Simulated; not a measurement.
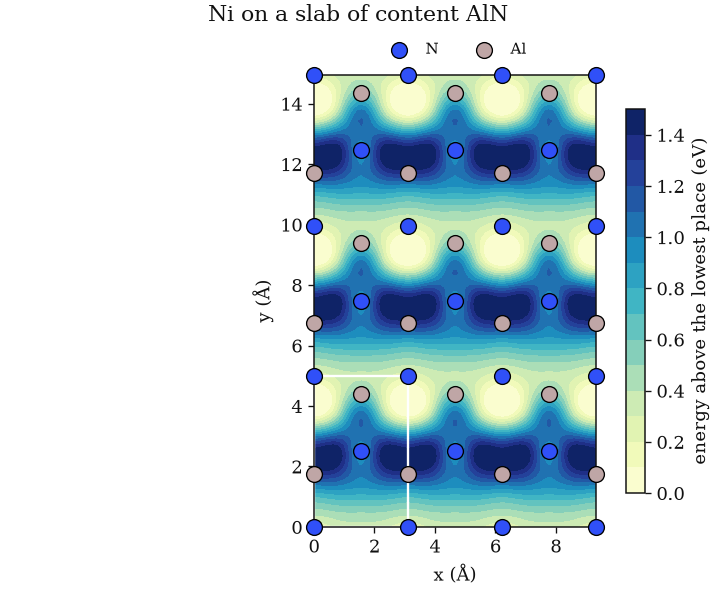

Computed with an electronic-structure code: energy and height of an adatom over a grid of places on the top face of the given rigid slab, only its height relaxed, places count in fractions of the surface's own cell from its highest atom, energies count from the lowest place, plane waves with PAW datasets, Γ-centred k mesh. Level: PBE with D3(BJ), collinear spin.

wave cutoff 420 eV; k mesh 5×6×1; occupations Gaussian; smearing width 0.05 eV; boundary dipole corrected; surface cell (2, 1).

The given structure:
```
CELL_PARAMETERS angstrom
6.21880 0.00000 0.00000
0.00000 4.97880 0.00000
0.00000 0.00000 23.28330
ATOMIC_POSITIONS crystal
Al 0.50000 0.99844 0.36507
Al 0.00000 0.99844 0.36507
N 0.50000 0.61656 0.36507
N 0.00000 0.61656 0.36507
Al 0.75000 0.49844 0.40362
Al 0.25000 0.49844 0.40362
N 0.75000 0.11656 0.40362
N 0.25000 0.11656 0.40362
Al 0.75000 0.99844 0.48072
Al 0.25000 0.99844 0.48072
N 0.75000 0.61656 0.48072
N 0.25000 0.61656 0.48072
Al 0.00000 0.49655 0.51722
Al 0.50000 0.49655 0.51722
N 0.00000 0.11619 0.51817
N 0.50000 0.11619 0.51817
Al 0.00000 0.00438 0.59927
Al 0.50000 0.00438 0.59927
N 0.00000 0.62265 0.59646
N 0.50000 0.62265 0.59646
Al 0.25000 0.47272 0.62374
Al 0.75000 0.47272 0.62374
N 0.25000 0.11991 0.63294
N 0.75000 0.11991 0.63294
```

Figure. Energy of the adatom over the surface cell, seen from above for Ni on a slab of content AlN. The map is interpolated from a 4×4 grid and repeated; circles mark the atoms within 1 Å of the top, the white lines the surface cell, whose origin is the highest atom.

The lowest grid place is (0, 0.75) in fractions of the surface cell, with the adatom 1.38 Å high; the highest is (0.25, 0.5), 1.50 eV above it, at a height of 1.87 Å. On top of the highest surface atom it lies 0.22 eV above the lowest place. The adsorption energy at the lowest place is −2.84 eV, counted from the clean slab and the free adsorbate.

Note: a crossing between the sampled k points may be missed; another magnetic order may lie lower; bands overlap; odd k mesh can miss points on the zone edge; starting moments lost; xc potential rough in thin density.

Timing: 13 timed runs behind this (PBE+D3(BJ) relaxation; inputs of 24 to 25 atoms) took 69 s to 3.5 min of wall time each (median 2.3 min), on 4 threads of AMD EPYC 9R45 (Zen 5) or Intel Xeon Platinum 8488C (Sapphire Rapids). Launch command: `dft run input.yaml --threads 4 --pin off --max-ram 10240MiB --backend cpu --events-out ev --progress --plain --runs-dir out`. The hosts were shared, and the program was a development build.
